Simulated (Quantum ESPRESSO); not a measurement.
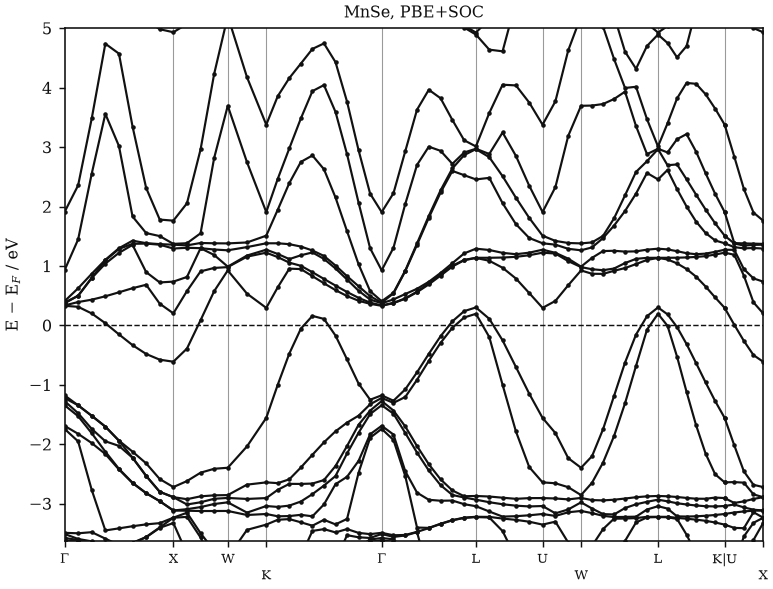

Band structure of rocksalt MnSe, space group Fm-3m, 2 atoms in the primitive cell (cubic a = 5.469 Å). Level of theory: PBE, PseudoDojo 0.4 FR PBE standard, non-collinear spin, ferromagnetic start, spin-orbit coupling, 7×7×7 k mesh, 1306 eV cutoff, Fermi-Dirac smearing of 0.05 eV; code Quantum ESPRESSO. Energies are counted from the Fermi level. The path has few k points, so lines between them are rough.

A metal: bands cross the Fermi level along this path. The last band that the electron count would fill rises to 0.30 eV above the Fermi level at L, leaving holes there, and the next band dips to 0.61 eV below it at X, holding electrons: an overlap of 0.91 eV. At W the nearest levels lie 2.40 eV below and 0.92 eV above the Fermi level.

The magnetic state is the one that this start led to; another may lie lower. The run is magnetic, so time reversal doesn't pair the spinor levels. Semilocal functionals can close the gap of such a compound with an open d shell, so a metal here doesn't prove that the real material is one. The k mesh is thin for a metal, so its Fermi level is uncertain by some hundredths of an eV. The cell is a database's computed one. Bands are joined in order of energy, so crossings between the computed points show as kinks or gaps.

Time and hardware: the PBE band structure with spin-orbit coupling behind this (2 atoms in its input) took 13 min of wall time on one thread of Arm Neoverse V1. The host was shared, so the time is rough. The version of Quantum ESPRESSO was 7.5.
